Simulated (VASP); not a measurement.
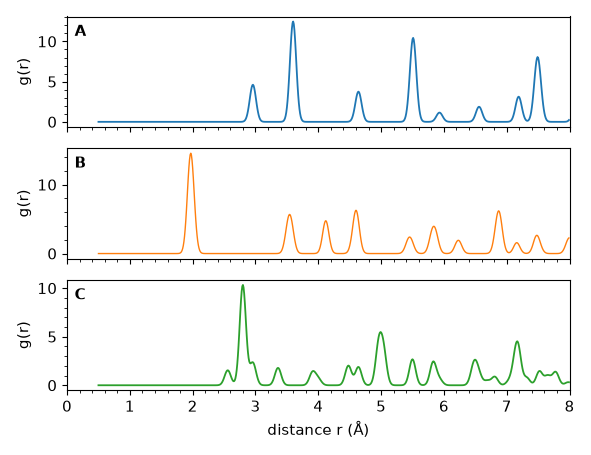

Partial pair correlation functions g(r) computed from the static structure of TiO2, each distance broadened by a Gaussian of σ = 0.05 Å. It is based on the end point of a relaxation with VASP, VASP Kohn-Sham DFT of a periodic cell, PBE, VASP PAW PBE potentials, gw.

```cif
data_structure
_symmetry_space_group_name_H-M 'P4_2/mnm'
_symmetry_Int_Tables_number 136
_cell_length_a 4.6357
_cell_length_b 4.6357
_cell_length_c 2.9625
_cell_angle_alpha 90.000
_cell_angle_beta 90.000
_cell_angle_gamma 90.000
_cell_volume 63.66
loop_
_atom_site_label
_atom_site_type_symbol
_atom_site_symmetry_multiplicity
_atom_site_Wyckoff_symbol
_atom_site_fract_x
_atom_site_fract_y
_atom_site_fract_z
_atom_site_occupancy
Ti1 Ti 2 b 0.00000 0.00000 0.50000 1
O1 O 4 g 0.30499 0.30499 0.50000 1
```

**Which pair of elements belongs to which panel?**

panel A is Ti–Ti (first distance 2.96 Å); panel B is Ti–O (first distance 1.96 Å); panel C is O–O (first distance 2.56 Å).

**Tabulate the first and second shells, merging distances less than 0.12 Å apart and averaging over sites.**

```tsv
pair	first shell (Å)	neighbours in it	second shell (Å)	neighbours in the second
Ti–Ti	2.96	2 Ti per Ti	3.60	8
Ti–O	1.96–2.00	6 O per Ti	3.52–3.57	8
O–O	2.56	1 O per O	2.80	8
```

Run time: the PBE cell relaxation behind this (6 atoms in its input) took 29 min on one MPI rank of Intel Xeon Platinum 8488C (Sapphire Rapids). Launch command: `mpirun -np 1 vasp_std > vasp.out`. The host was shared with other jobs.
